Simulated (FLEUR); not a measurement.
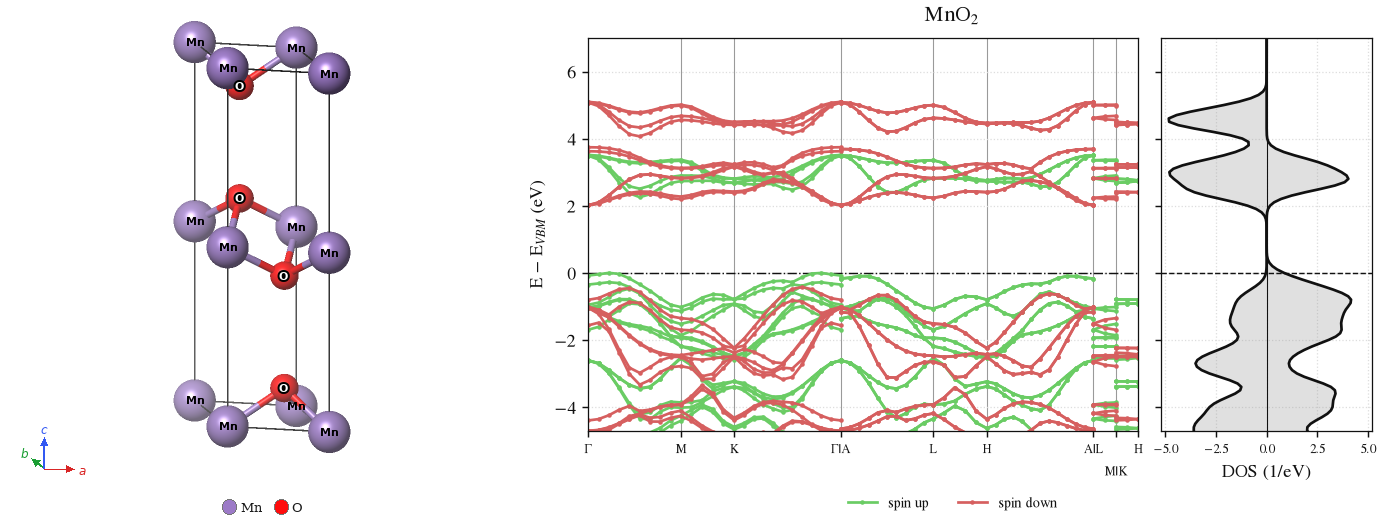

Band structure and density of states, beside the structure. Energies are counted from the top of the valence band. Spin-down states are drawn negative. The DOS curve is built from the levels of the k mesh with Gaussians 0.55 eV wide, which also blur the band edges; ripples of that width can come from the mesh.

System: MnO2, space group P6_3/mmc (No. 194), 6 atoms in the cell.

```
Mn O
1.0
     2.85496    0.00000    0.00000
    -1.42748    2.47246    0.00000
     0.00000    0.00000   10.22174
Mn O
2 4
Direct
  0.00000 0.00000 0.50000
  0.00000 0.00000 0.00000
  0.66667 0.33333 0.40686
  0.66667 0.33333 0.09314
  0.33333 0.66667 0.59314
  0.33333 0.66667 0.90686
```

Level of theory: r2SCAN, all-electron, collinear spin, ferromagnetic start, no spin-orbit coupling, 11×11×3 k mesh; code FLEUR MaX-R8.1 (later development tree).

Metal, semiconductor or insulator, and what is the gap?

Answer. The material is gapped. The gap along this path is 2.01 eV and indirect, from the valence-band top between Γ and M to the conduction-band bottom at Γ; the smallest direct gap within one spin is 2.54 eV, between Γ and M. The top filled level has spin up and the bottom empty one spin down.

What do the unequal spin channels mean for the moment?

Answer. The two spin channels differ: the cell has a net moment of 6.0 μB, with spin up in the majority.

The run ends ferromagnetic, with 6.00 μB a cell. The meta-GGA is that of a development version, with a GGA for the radial functions and cores and without core tails. The magnetic state is the one that this start led to; another may lie lower. LDA, GGA and most meta-GGA functionals understate gaps. Most measured crystals of this composition in the Crystallography Open Database have another space group (No. 136).

Cost: the r2SCAN band structure behind this (6 atoms in its input) took 7 min on 4 MPI ranks of Arm Neoverse V1. Command: `inpgen -f crystal.txt -profile fastHighL; mpirun -n 4 fleur_MPI -pe_per_kpt 1; mpirun -n 4 fleur_MPI -pe_per_kpt 1 (bands)`. The host was shared with other jobs, which can slow a run.
